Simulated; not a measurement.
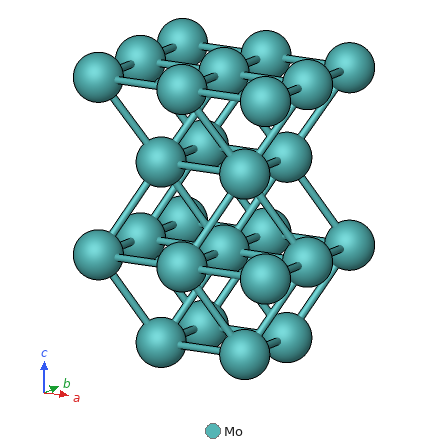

System: CO on a slab of content Mo. The picture shows the clean slab (repeated in the plane, vacuum cut away).

Structure:
```yaml
crystal:
  lattice:
    - [5.42170, 0.00000, 0.00000]
    - [-1.80720, 5.11160, 0.00000]
    - [0.00000, 0.00000, 23.64020]
  atoms:
    - { symbol: Mo, position: [0.25000, 0.25000, 0.35956] }
    - { symbol: Mo, position: [0.25000, 0.75000, 0.35956] }
    - { symbol: Mo, position: [0.75000, 0.25000, 0.35956] }
    - { symbol: Mo, position: [0.75000, 0.75000, 0.35956] }
    - { symbol: Mo, position: [0.50000, 0.50000, 0.45319] }
    - { symbol: Mo, position: [0.50000, 0.00000, 0.45319] }
    - { symbol: Mo, position: [0.00000, 0.50000, 0.45319] }
    - { symbol: Mo, position: [0.00000, 0.00000, 0.45319] }
    - { symbol: Mo, position: [0.75000, 0.75000, 0.54726] }
    - { symbol: Mo, position: [0.75000, 0.25000, 0.54726] }
    - { symbol: Mo, position: [0.25000, 0.75000, 0.54726] }
    - { symbol: Mo, position: [0.25000, 0.25000, 0.54726] }
    - { symbol: Mo, position: [0.00000, 0.00000, 0.63791] }
    - { symbol: Mo, position: [0.00000, 0.50000, 0.63791] }
    - { symbol: Mo, position: [0.50000, 0.00000, 0.63791] }
    - { symbol: Mo, position: [0.50000, 0.50000, 0.63791] }
```

Method: adsorption at several starting sites on a slab cut from the named crystal, one adsorbate a surface cell, the lower planes held, the adsorption energy counts from the clean slab and the free, spin-polarised adsorbate, negative where bound, plane waves with PAW datasets, Γ-centred k mesh. Level: PBE with D3(BJ), no spin polarisation.

- crystal formula: Mo
- crystal space group number: 229
- Miller index h: 1
- Miller index k: 1
- Miller index l: 0
- top plane: Mo
- bottom plane: Mo
- planes: 4
- surface cell: (2, 2)
- slab thickness as cut: 6.64 Å
- vacuum: 17 Å
- surface area: 27.71 Å²
- wave cutoff: 420 eV
- k mesh: 6×6×1
- occupations: Gaussian
- smearing width: 0.1 eV
- boundary: dipole corrected
- adsorbate: CO

Sites are named by a rule of distances and placed in fractions of the cell vectors a and b; the slab's top layers relax too; key: 1 = top site at (0.00, 0.00); 2 = hollow site at (0.17, 0.83).

What does the calculation give for the adsorption energy of each starting site?

Among these starts the lowest is no. 2, at −2.061 eV; no. 1 is 0.114 eV higher.

```tsv
starting site	adsorption energy (eV)	height over highest slab atom (Å)	lateral move (Å)	dipole change (e Å)
no. 1	-1.947	2.025	0.00	-0.131
no. 2	-2.061	1.685	0.33	-0.138
```

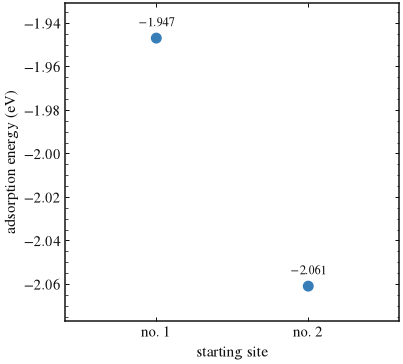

Caveats: no spin polarisation, a magnetic state may lie lower; xc potential rough in thin density.

Run times: 3 timed runs behind this (PBE+D3(BJ) relaxation; inputs of 16 to 18 atoms) took 3.9 to 6.2 min of wall time each, on 2 to 4 threads of AMD EPYC 7R43 (Zen 3) or Arm Neoverse V2. Launch command of the longest: `dft run input.yaml --threads 4 --pin off --max-ram 10240MiB --backend cpu --events-out ev --progress --plain --runs-dir out`. The hosts were shared, and the program was a development build.
